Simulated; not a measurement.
## Electronic structure of KHO in real space

```cif
data_structure
_symmetry_space_group_name_H-M 'P 1'
_symmetry_Int_Tables_number 1
_cell_length_a 5.6253
_cell_length_b 3.9463
_cell_length_c 7.8942
_cell_angle_alpha 90.000
_cell_angle_beta 111.721
_cell_angle_gamma 90.000
_cell_volume 162.80
loop_
_atom_site_label
_atom_site_type_symbol
_atom_site_fract_x
_atom_site_fract_y
_atom_site_fract_z
_atom_site_occupancy
K1 K 0.28129 0.74844 0.06848 1
K2 K 0.71871 0.24844 0.43152 1
K3 K 0.71871 0.25156 0.93152 1
K4 K 0.28129 0.75156 0.56848 1
H1 H 0.93463 0.89044 0.23406 1
H2 H 0.06537 0.39044 0.26594 1
H3 H 0.06537 0.10956 0.76594 1
H4 H 0.93463 0.60956 0.73406 1
O1 O 0.79204 0.72779 0.20406 1
O2 O 0.20796 0.22779 0.29594 1
O3 O 0.20796 0.27221 0.79594 1
O4 O 0.79204 0.77221 0.70406 1
```

Space group P2₁/c.

Method: DFT PBE+D3(BJ), scalar-relativistic, plane waves, PAW.

Core electrons are frozen (PAW), and the valence fields are smoothed inside the atomic spheres.

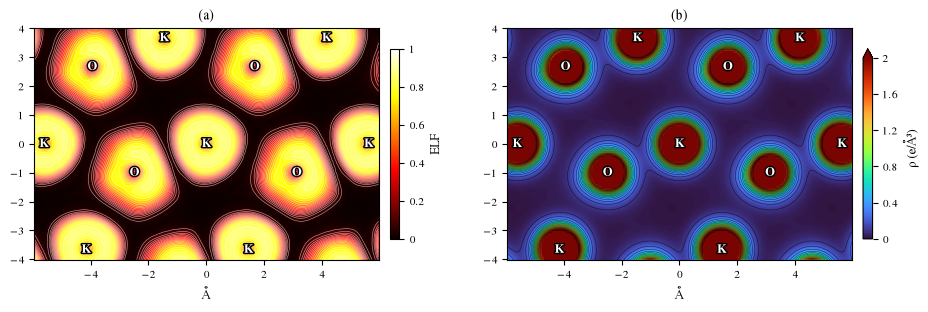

Figure 1. (a) ELF; (b) valence electron density on the (010) plane of the conventional cell.

### Describe what can be read from this map.

The plane passes through K and O nuclei.
Atoms just off the plane (H, 0.5 Å away) can leave unmarked features too.
K–O (2.67 Å): the density is about 0.14 e/Å³ at the midpoint; the ELF is about 0.05 at the midpoint: a largely ionic contact.
Between the atoms the lowest density in this plane is 0.007 e/Å³.
The features right at K lie inside the PAW spheres, where the map follows smoothed inner orbitals and isn't to be read closely.

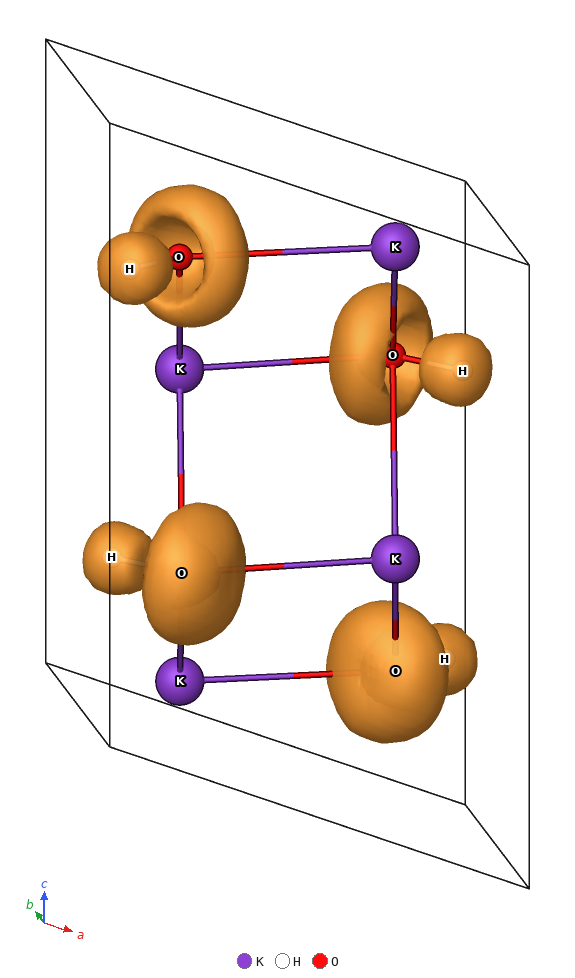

Figure 2. Isosurface of the ELF at 0.8 (orange), seen slightly off an axis. Only the valence region is drawn (cores and ρ < 0.01 e/Å³ removed). Sticks mark near contacts.

### Identify the bonds, lone pairs and shells in this picture.

At this value the surface marks out four regions around hydrogen nuclei and four regions wrapped around O (the valence shell of each), counted in one cell of 12 atoms. Regions shared between cells count once. Along the contacts the grid gives the following. O–H (0.99 Å): the ELF climbs to about 1 towards the hydrogen, as it does in any bond to H: a covalent bond by its length.

### Metal or insulator at this level of theory?

It is gapped, with a Kohn–Sham gap of 3.9 eV on the k-point mesh (the band edges may lie off the mesh, which would make the gap smaller).

Timing: the PBE+D3(BJ) cell relaxation behind this (12 atoms in its input) took 55 s of wall time on 2 threads of Intel Xeon Platinum 8488C (Sapphire Rapids), with a peak memory of 0.62 GiB. Launch command: `dft run input.yaml --threads 2 --pin off --max-ram 5120MiB --backend cpu --events-out ev --progress --plain --runs-dir out`. The host was shared, and the program was a development build.
